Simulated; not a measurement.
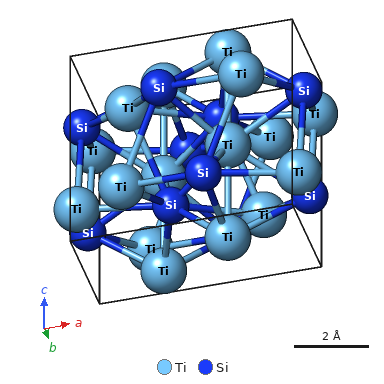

An orthographic ball-and-stick view of the structure, from a general direction. The wireframe shows the conventional unit cell.

Notes on the structure:

- The compound is Ti$_{5}$Si$_{3}$.
- Its lattice is primitive hexagonal, its space group P6_3/mcm (No. 193).
- With Z = 2, the cell contains 10 Ti, 6 Si.
- Numbers of contacts at bonding distance: Ti 5 to 8 (mean 6.2) and Si 9. Not all metal-metal contacts are counted.

Provenance: a structure as deposited in the Crystallography Open Database. Earlier steps of the study may have refined or changed the cell and positions. The program was used for an electronic-structure calculation on it.

At this level of theory the cell isn't at rest (force components up to 1.2 eV/Å), so its distances can differ from those at equilibrium, the more so the softer the solid.

Cost: the PBE single point behind this (16 atoms in its input) took 18 s of wall time on one thread of Arm Neoverse V1, with a peak memory of 0.55 GiB. The host was shared, and the program was a development build.
